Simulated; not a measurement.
**Run report: Ge$_{23}$Si$_{24}$ (charge +1), geometry relaxation (part 1 of 4)**

- system: Ge$_{23}$Si$_{24}$ (defect cell, 47 atoms in the cell, total charge +1)
- method: DFT PBE, scalar-relativistic, plane waves, PAW

The structure derives from a Materials Project entry. The run did not end well. It belongs to a series of runs on one base structure; here: Ge vacancy (site b), charge +1, atoms relaxed at the host's cell.

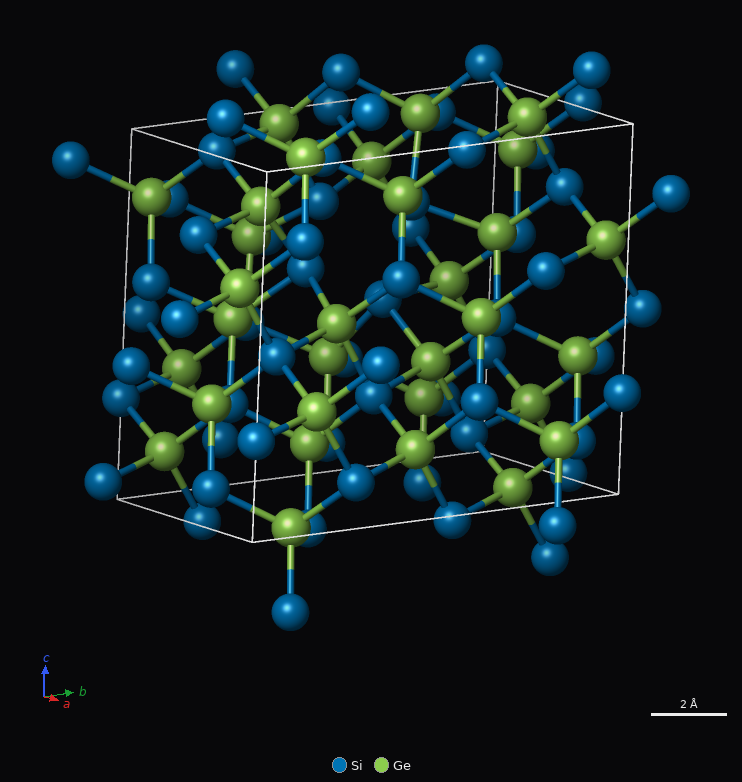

Fig. 1: The starting structure (ball-and-stick view of the cell of the calculation, seen slightly off an axis; bonded neighbours outside the cell are drawn too).

**The input**
```yaml
crystal:
  lattice:
    - [3.9429690315, 6.8294226952, 6.5099937942]
    - [-7.8859380629, 0.0, 6.5099937942]
    - [3.9429690315, -6.8294226952, 6.5099937942]
  atoms:
    - { symbol: Si, position: [0.4420991284, 0.6087657951, 0.7754324617], spin: 0.25 }
    - { symbol: Si, position: [0.7922579453, 0.958924612, 0.1255912787] }
    - { symbol: Si, position: [0.6222782585, 0.7906262305, 0.4591687202] }
    - { symbol: Si, position: [0.6239595638, 0.2925020535, 0.9556115918] }
    - { symbol: Si, position: [0.4568641828, 0.1270375407, 0.2938178765] }
    - { symbol: Si, position: [0.7931232825, 0.4581587391, 0.62576994] }
    - { symbol: Si, position: [0.1258353868, 0.7889449251, 0.9572928971] }
    - { symbol: Si, position: [0.9604845432, 0.6235308495, 0.2937042073] }
    - { symbol: Si, position: [0.2924366067, 0.9597899492, 0.6248254057] }
    - { symbol: Si, position: [0.960370874, 0.1271512099, 0.7901975162] }
    - { symbol: Si, position: [0.2914920724, 0.4591032733, 0.1264566158] }
    - { symbol: Si, position: [0.1215810776, 0.2882477443, 0.4549144109] }
    - { symbol: Si, position: [0.2968045214, 0.5966468799, 0.4976663168], spin: 0.25 }
    - { symbol: Si, position: [0.6213511973, 0.961364131, 0.7907915017] }
    - { symbol: Si, position: [0.4574581684, 0.788017864, 0.1280307977] }
    - { symbol: Si, position: [0.4299802133, 0.3309996501, 0.6301378548], spin: 0.25 }
    - { symbol: Si, position: [0.2917692152, 0.126525363, 0.9585461526] }
    - { symbol: Si, position: [0.6252128193, 0.4584358819, 0.2931920297] }
    - { symbol: Si, position: [0.9598586964, 0.7918794859, 0.6251025485] }
    - { symbol: Si, position: [0.7946974643, 0.624124835, 0.9546845306] }
    - { symbol: Si, position: [0.1262420027, 0.9522724654, 0.2939998599] }
    - { symbol: Si, position: [0.7856057987, 0.1273331933, 0.459575336] }
    - { symbol: Si, position: [0.1643329834, 0.4634711881, 0.7633135466], spin: 0.25 }
    - { symbol: Si, position: [0.9606665266, 0.2929086693, 0.1189391321] }
    - { symbol: Ge, position: [0.6675956816, 0.8342623483, 0.0009290149] }
    - { symbol: Ge, position: [0.4920699022, 0.6613262192, 0.3431681773] }
    - { symbol: Ge, position: [0.4946595526, 0.1765015106, 0.8254032355] }
    - { symbol: Ge, position: [0.3333464434, -0.0001767374, 0.1679295317] }
    - { symbol: Ge, position: [0.6562845994, 0.3369825132, 0.5068943105] }
    - { symbol: Ge, position: [0.009834844, 0.6587365688, 0.8279928859] }
    - { symbol: Ge, position: [0.8345961984, 0.5000131101, 0.1664899293] }
    - { symbol: Ge, position: [0.1735609771, 0.822951266, 0.5036491799] }
    - { symbol: Ge, position: [0.8331565959, 0.0012628651, 0.6666797768] }
    - { symbol: Ge, position: [0.1703158466, 0.3402276438, -0.0103820673] }
    - { symbol: Ge, position: [-0.0025136516, 0.164153015, 0.3308196817] }
    - { symbol: Ge, position: [0.1708689144, 0.5005561911, 0.3401561497] }
    - { symbol: Ge, position: [0.4977261314, 0.8278338004, 0.6700050477] }
    - { symbol: Ge, position: [0.3366717144, 0.6643927981, -0.0054995329] }
    - { symbol: Ge, position: [0.3338895245, 0.1734894831, 0.5042022478] }
    - { symbol: Ge, position: [0.1672310535, -0.0007288705, 0.8343417674] }
    - { symbol: Ge, position: [0.501008434, 0.3338977201, 0.1659377961] }
    - { symbol: Ge, position: [0.8326044628, 0.6676751007, 0.5005643868] }
    - { symbol: Ge, position: [0.6611671337, 0.503338381, 0.8310594648] }
    - { symbol: Ge, position: [0.0009629058, 0.8313735061, 0.1665424325] }
    - { symbol: Ge, position: [0.6647068394, -0.0001242342, 0.3342962391] }
    - { symbol: Ge, position: [0.0068228164, 0.3375355811, 0.6672228578] }
    - { symbol: Ge, position: [0.8332090991, 0.1676295725, -0.0019598272] }
  host:
    lattice:
      - [3.9429690315, 0.0, 0.0]
      - [-1.9714845157, 3.4147113476, 0.0]
      - [0.0, 0.0, 6.5099937942]
    atoms:
      - { symbol: Si, position: [0.6666666667, 0.3333333333, 0.8746386438] }
      - { symbol: Si, position: [0.3333333333, 0.6666666667, 0.3746386438] }
      - { symbol: Ge, position: [0.6666666667, 0.3333333333, 0.5003603562] }
      - { symbol: Ge, position: [0.3333333333, 0.6666666667, 0.0003603562] }
total_charge: 1
basis:
  ecutwfc: 420
  xc_grid: 2
kpoints:
  mp_grid: { grid: [2, 2, 2], shift: [0.5, 0.5, 0.5] }
hamiltonian:
  xc: pbe
scf:
  occupations: { method: gaussian, width: 0.02 }
output:
  forces: true
  stress: false
  eigenvalues: true
  populations: true
  charged_corrections:
    defect_position: [0.33345345, 0.50012012, 0.66678679]
    epsilon: [[14.1613, 0.0, 0.0], [0.0, 14.1613, 0.0], [0.0, 0.0, 15.2743]]
  write_density: true
  write_potential: true
  elf: true
  volumetric_format: npy
magnetization:
  spin_polarized: true
relax:
  adjacent_minimum: "off"
  f_tol: 0.025
  max_steps: 45
```

Machine: 4 threads of Arm Neoverse V2, 24 GiB of memory available, shared host.

Launched with:
```bash
dft run input.yaml --threads 4 --pin off --max-ram 6144MiB --backend cpu --events-out ev --progress --plain --runs-dir out
```

**Log**
```
Engine: dft, aarch64-unknown-linux-gnu
Pseudopotentials: kind: paw
Pseudopotential: Si, paw, valence charge 4, recommended cutoff 420 eV (normal), Si.paw
Pseudopotential: Ge, paw, valence charge 14, recommended cutoff 420 eV (normal), Ge.paw
Functional definition: PBE
  parameter kappa = 0.804
  parameter beta = 0.06672455060314922
  exchange = pbe_x(kappa = kappa, mu = beta*pi^2/3)
  correlation = pbe_c(beta = beta)
Crystal: 47 atoms, lattice volume = 1051.815 Å³
Basis set: ecut = 420 eV, 20565 PW (Γ), exchange–correlation on 144×144×144 points (8 copies of the dense FFT grid, shifted against one another)
Bands: 256, of which v1, the nominal top of the filled ones, is band 209 counted from 1 (208 counted from 0)
Symmetry: 3 space group operations
Space group: R3 (ITA 146), of the structure as read, at distance tolerance 1.0e-4 Å
Magnetic group: BNS 146.10 (UNI 1240), of the structure as read, at distance tolerance 1.0e-4 Å
k-points: 2 of 8 (time reversal used)
Non-local potential: Si, projectors of the file, l = 0: 2, l = 1: 2, l = 2: 2
Non-local potential: Ge, projectors of the file, l = 0: 2, l = 1: 2, l = 2: 3, l = 3: 1
PAW form: soft (Blöchl's): semilocal exchange-correlation on the pseudo side does not see the compensation charge
PAW one-centre angular grid: Si, 110 points (default); XC on 64 Gauss nodes
PAW one-centre angular grid: Ge, 590 points (default); XC on 64 Gauss nodes
Initial density: superposition of atomic densities (chi_scale 0.1, normalization cell)
Starting moments: Σ|m| = 1 μB on 4 of 47 sites
Initial wavefunctions: pseudopotential atomic-orbital guess
Functional: x = pbe(κ = 0.804, μ = 0.2195149727645171), c = pbe(β = 0.06672455060314922)
SCF iter   1: F=—  HF=-114047.839205 eV  |F-HF|=—  |Δ(HF+E_count)|=         —  Δρ=1.89e-2 (↑1.89e-2 ↓1.89e-2)  dr2=1.49e1  dr2_m=9.04e-3  M=0.565 μB ∫|m|=0.612 μB  β_m=0.30  ethr=3.10e-3  ⟨swp⟩=6.0  Hψ=3922  notcnv=0  defer=8
preconditioner: auto → Resta (q_TF=auto, 2.338 Å⁻¹)  ε∞=5.0  [insulator: Δε(μ)=0.091 eV  Ē_g=7.801 eV  σ=0.020 eV  W_gap=0.71  n_scr=232 (ndim 8)  ℏωp=15.7 eV  f_vac=0.000  D(μ)=21.89/eV (n_scr^D=130)  ε∞_Penn≈5.0]
spin=Collinear: Resta preconditioning applied to the charge; magnetization (m = ρ↑ − ρ↓) channel mixes plain (no charge-response kernel on spin).
SCF iter   2: F=—  HF=-114046.743314 eV  |F-HF|=—  |Δ(HF+E_count)|=    1.10e0  Δρ=1.41e-2 (↑1.41e-2 ↓1.41e-2)  dr2=7.84e0  dr2_m=5.36e-3  M=0.526 μB ∫|m|=0.583 μB  β_m=0.30  ethr=3.10e-3  ⟨swp⟩=1.0  Hψ=1180  notcnv=0  defer=10
SCF iter   3: F=—  HF=-114045.483192 eV  |F-HF|=—  |Δ(HF+E_count)|=    1.26e0  Δρ=3.50e-3 (↑3.23e-3 ↓3.50e-3)  dr2=1.12e0  dr2_m=3.30e-3  M=0.508 μB ∫|m|=0.569 μB  β_m=0.30  ethr=1.88e-3  ⟨swp⟩=2.0  Hψ=982  notcnv=0  defer=32
SCF iter   4: F=—  HF=-114045.381926 eV  |F-HF|=—  |Δ(HF+E_count)|=   1.01e-1  Δρ=1.36e-3 (↑1.36e-3 ↓1.18e-3)  dr2=1.30e-1  dr2_m=1.80e-3  M=0.524 μB ∫|m|=0.572 μB  β_m=0.30  ethr=2.69e-4  ⟨swp⟩=3.0  Hψ=1212  notcnv=0  defer=152
SCF iter   5: F=—  HF=-114045.397340 eV  |F-HF|=—  |Δ(HF+E_count)|=   1.54e-2  Δρ=1.12e-3 (↑1.12e-3 ↓1.10e-3)  dr2=5.47e-2  dr2_m=1.17e-3  M=0.504 μB ∫|m|=0.552 μB  β_m=0.30  ethr=3.11e-5  ⟨swp⟩=2.0  Hψ=1098  notcnv=0  defer=152
SCF iter   6: F=—  HF=-114045.442520 eV  |F-HF|=—  |Δ(HF+E_count)|=   4.52e-2  Δρ=4.36e-4 (↑4.36e-4 ↓4.14e-4)  dr2=8.24e-3  dr2_m=7.14e-4  M=0.500 μB ∫|m|=0.545 μB  β_m=0.30  ethr=1.31e-5  ⟨swp⟩=2.0  Hψ=1284  notcnv=0  defer=152
SCF iter   7: F=—  HF=-114045.448666 eV  |F-HF|=—  |Δ(HF+E_count)|=   6.15e-3  Δρ=3.00e-4 (↑2.65e-4 ↓3.00e-4)  dr2=1.68e-3  dr2_m=4.35e-4  M=0.501 μB ∫|m|=0.543 μB  β_m=0.30  ethr=1.98e-6  ⟨swp⟩=2.0  Hψ=1385  notcnv=0  defer=152
Mixer restart at iter 7: flushing history
spin-set hold released at iteration 7 (site moments contracting): the magnetisation degrees of freedom join the quasi-Newton model from the next iteration; the mixer history was flushed
SCF iter   8: F=—  HF=-114045.449795 eV  |F-HF|=—  |Δ(HF+E_count)|=   1.13e-3  Δρ=2.26e-4 (↑2.13e-4 ↓2.26e-4)  dr2=8.32e-4  dr2_m=2.64e-4  M=0.500 μB ∫|m|=0.542 μB  β_m=0.65  ethr=4.03e-7  ⟨swp⟩=2.0  Hψ=978  notcnv=0  defer=152
SCF iter   9: F=—  HF=-114045.451978 eV  |F-HF|=—  |Δ(HF+E_count)|=   2.18e-3  Δρ=6.73e-5 (↑5.37e-5 ↓6.73e-5)  dr2=2.14e-4  dr2_m=1.59e-5  M=0.500 μB ∫|m|=0.540 μB  β_m=0.65  ethr=1.99e-7  ⟨swp⟩=2.0  Hψ=1745  notcnv=0  defer=152
SCF iter  10: F=—  HF=-114045.452225 eV  |F-HF|=—  |Δ(HF+E_count)|=   2.46e-4  Δρ=1.80e-5 (↑1.80e-5 ↓1.67e-5)  dr2=1.71e-5  dr2_m=7.51e-7  M=0.500 μB ∫|m|=0.540 μB  β_m=0.83  ethr=5.14e-8  ⟨swp⟩=2.0  Hψ=1707  notcnv=0  defer=152
SCF iter  11: F=—  HF=-114045.452257 eV  |F-HF|=—  |Δ(HF+E_count)|=   3.25e-5  Δρ=6.24e-6 (↑5.41e-6 ↓6.24e-6)  dr2=2.34e-6  dr2_m=7.59e-8  M=0.500 μB ∫|m|=0.540 μB  β_m=0.85  ethr=3.75e-9  ⟨swp⟩=17.5  Hψ=8826  notcnv=0
SCF iter  12: F=-114045.452259 eV  HF=-114045.452259 eV  |F-HF|=2.62e-7  |Δ(HF+E_count)|=   2.08e-6  Δρ=2.61e-6 (↑2.61e-6 ↓2.61e-6)  dr2=1.91e-7  dr2_m=1.96e-8  M=0.500 μB ∫|m|=0.540 μB  ethr=5.60e-10  ⟨swp⟩=9.5  Hψ=7400  notcnv=0
SCF 1 converged in 12 iterations: F = -114045.452259 eV  dr2 = 1.91e-7
  greatest PAW one-centre occupation: 0.998 electrons in one spin orbital (limit 2), on the Ge atom at site 37 (counted from 0), in its partial waves of l = 2
relax step   1: F+E_penalty+E_count = -114045.45225894 eV  Δ(F+E_penalty+E_count) = +0.000e0 eV  max|allowed force component| = 1.344e-1 eV/Å  Δτ_max = 0.0000 Å  (12 SCF iters, dr2 threshold 1.56e-5 eV, accepted)
Initial density: handed on by an earlier stage of this run
Starting moments: Σ|m| = 1 μB on 4 of 47 sites; this step starts from the density that it was given
Initial wavefunctions: those handed on with the density
iter 1 solved again at ethr=1.05e-5 eV; its pass at ethr=3.10e-3 eV (dr2=4.36e-2 eV) is discarded
SCF iter   1: F=—  HF=-114045.496217 eV  |F-HF|=—  |Δ(HF+E_count)|=         —  Δρ=8.77e-4 (↑8.43e-4 ↓8.77e-4)  dr2=4.16e-2  dr2_m=9.58e-5  M=0.500 μB ∫|m|=0.540 μB  β_m=0.30  ethr=1.05e-5  ⟨swp⟩=2.0  Hψ=2688  notcnv=0  defer=152
preconditioner: auto → Resta (q_TF=auto, 2.338 Å⁻¹)  ε∞=5.1  [insulator: Δε(μ)=0.063 eV  Ē_g=7.729 eV  σ=0.020 eV  W_gap=0.67  n_scr=232 (ndim 8)  ℏωp=15.7 eV  f_vac=0.014  D(μ)=19.29/eV (n_scr^D=92)  ε∞_Penn≈5.1]
spin=Collinear: Resta preconditioning applied to the charge; magnetization (m = ρ↑ − ρ↓) channel mixes plain (no charge-response kernel on spin).
SCF iter   2: F=—  HF=-114045.492878 eV  |F-HF|=—  |Δ(HF+E_count)|=   3.34e-3  Δρ=6.00e-4 (↑5.86e-4 ↓6.00e-4)  dr2=1.02e-2  dr2_m=5.50e-5  M=0.500 μB ∫|m|=0.542 μB  β_m=0.48  ethr=9.98e-6  ⟨swp⟩=2.0  Hψ=957  notcnv=0  defer=152
SCF iter   3: F=—  HF=-114045.492361 eV  |F-HF|=—  |Δ(HF+E_count)|=   5.17e-4  Δρ=2.22e-4 (↑2.21e-4 ↓2.22e-4)  dr2=1.21e-3  dr2_m=1.32e-5  M=0.500 μB ∫|m|=0.544 μB  β_m=0.68  ethr=2.43e-6  ⟨swp⟩=2.0  Hψ=1018  notcnv=0  defer=152
SCF iter   4: F=—  HF=-114045.492483 eV  |F-HF|=—  |Δ(HF+E_count)|=   1.22e-4  Δρ=2.95e-5 (↑2.95e-5 ↓2.80e-5)  dr2=2.99e-5  dr2_m=6.85e-7  M=0.500 μB ∫|m|=0.545 μB  β_m=0.75  ethr=2.90e-7  ⟨swp⟩=2.0  Hψ=1144  notcnv=0  defer=152
SCF iter   5: F=—  HF=-114045.492780 eV  |F-HF|=—  |Δ(HF+E_count)|=   2.97e-4  Δρ=1.22e-5 (↑1.20e-5 ↓1.22e-5)  dr2=6.54e-6  dr2_m=1.28e-7  M=0.500 μB ∫|m|=0.546 μB  β_m=0.69  ethr=7.17e-9  ⟨swp⟩=2.0  Hψ=1707  notcnv=0  defer=152
iter 6 did not close the SCF: its close was put off for a magnetic moment that had not settled (scf_convergence_deferred on its scf_iter line)
SCF iter   6: F=-114045.492781 eV  HF=-114045.492780 eV  |F-HF|=1.07e-6  |Δ(HF+E_count)|=   2.31e-7  Δρ=4.58e-6 (↑4.45e-6 ↓4.58e-6)  dr2=1.09e-6  dr2_m=3.26e-8  M=0.500 μB ∫|m|=0.546 μB  β_m=0.85  ethr=2.71e-10  ⟨swp⟩=14.0  Hψ=8112  notcnv=0
SCF iter   7: F=-114045.492781 eV  HF=-114045.492781 eV  |F-HF|=3.66e-8  |Δ(HF+E_count)|=   1.30e-6  Δρ=1.53e-6 (↑1.53e-6 ↓1.21e-6)  dr2=1.71e-7  dr2_m=2.65e-9  M=0.500 μB ∫|m|=0.546 μB  ethr=2.62e-10  ⟨swp⟩=6.5  Hψ=6628  notcnv=0
SCF 2 converged in 7 iterations: F = -114045.492781 eV  dr2 = 1.71e-7
relax step   2: F+E_penalty+E_count = -114045.49278131 eV  Δ(F+E_penalty+E_count) = -4.052e-2 eV  max|allowed force component| = 1.491e-1 eV/Å  Δτ_max = 0.0609 Å  (7 SCF iters, dr2 threshold 1.13e-6 eV, accepted)
```

Timing: the PBE relaxation behind this (47 atoms in its input) was stopped at its time limit after 9 min of wall time on 4 threads of Arm Neoverse V2. The machine was shared with other jobs. The program was a development build.
